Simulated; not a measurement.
System: CdSe, space group P6_3mc (No. 186).

Input file:
```
crystal:
  lattice:
    - [4.3025545339, 0.0, 0.0]
    - [-2.151277267, 3.7261215275, 0.0]
    - [0.0, 0.0, 7.0225983473]
  atoms:
    - { symbol: Cd, position: [0.6666666667, 0.3333333333, -0.0003488184] }
    - { symbol: Cd, position: [0.3333333333, 0.6666666667, 0.4996511816] }
    - { symbol: Se, position: [0.6666666667, 0.3333333333, 0.3753488184] }
    - { symbol: Se, position: [0.3333333333, 0.6666666667, 0.8753488184] }
basis:
  ecutwfc: 420
  ecutrho_ratio: 4
kpoints:
  mp_grid: { grid: [6, 6, 4] }
hamiltonian:
  xc: pbesol
scf:
  occupations: { method: gaussian, width: 0.05 }
output: {}
phonons:
  method: fd
  supercell: [2, 2, 1]
  qpath:
    path:
      - [[0.0, 0.0, 0.0], [0.5, 0.0, 0.0], [0.33333333, 0.33333333, 0.0], [0.0, 0.0, 0.0], [0.0, 0.0, 0.5], [0.5, 0.0, 0.5], [0.33333333, 0.33333333, 0.5], [0.0, 0.0, 0.5]]
      - [[0.5, 0.0, 0.5], [0.5, 0.0, 0.0]]
      - [[0.33333333, 0.33333333, 0.5], [0.33333333, 0.33333333, 0.0]]
    npoints: 6
  temperatures: { t_min: 0, t_max: 1000, t_step: 100 }
```

Launched with:
```bash
dft run input.yaml --threads 4 --pin off --max-ram 7168MiB --backend cpu --events-out ev --progress --plain --runs-dir out
```

Method: plane-wave density functional theory, PAW datasets, Gaussian smearing 0.05 eV: harmonic lattice thermodynamics at fixed volume from displacements in the supercell given; kB is Boltzmann's constant. Level: PBEsol, no spin polarisation.

PAW set soft_2; wave cutoff 420 eV; k mesh of unit cell 6×6×4; supercell (2, 2, 1).

What does the calculation give for the phonon free energy and phonon entropy against temperature? The temperature takes the values 100, 200, 300, 400, 500, 600, 700, 800, 900, 1000 K.

The phonon free energy falls from 14 meV/atom at temperature 100 K to −495 meV/atom at 1000 K. The phonon entropy rises from 2.259 kB/atom at temperature 100 K to 8.755 kB/atom at 1000 K. The zero point phonon energy is 22.6 meV/atom.

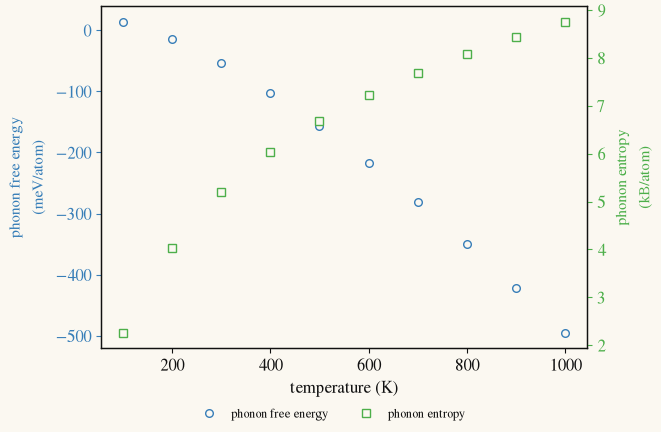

The PBEsol phonon run behind this needed 3.4 min on 4 threads of Arm Neoverse N1, with a peak memory of 2.1 GiB. The host was shared, and the program was a development build.
